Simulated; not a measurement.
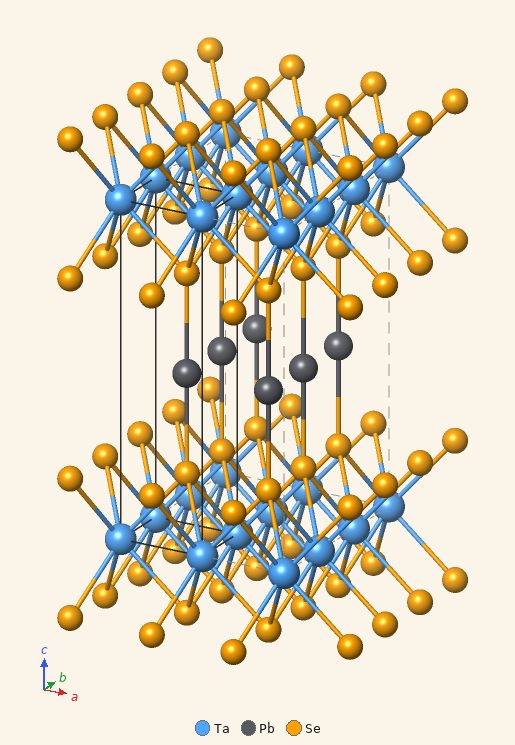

View from a general direction, drawn as a ball-and-stick model. A 2×3×1 array of cells is drawn; the conventional unit cell has the solid edges. A few atoms beyond the faces are included.

Pairs joined by sticks: Pb–Se up to 3.46 Å, Se–Ta up to 3.38 Å (cut-off distances).

The composition is TaPbSe₂.

How is Pb coordinated?

Two Se in a linear arrangement. Some metal-metal contacts may not be counted.

What is Ta bonded to?

Each Ta has six Se in a distorted trigonal prismatic arrangement. Some metal-metal contacts may not be counted.

What extended units do the bonds make?

The bonds build a three-dimensional framework.

The structure was taken from a structure as deposited in the Crystallography Open Database. The cell was then strained or its atoms displaced on purpose. It was set up as input for a calculation with the program.

Cost: the PBEsol single point behind this (4 atoms in its input) was stopped at its time limit after 51 s of wall time on one thread (processor not recorded). The program was a development build.
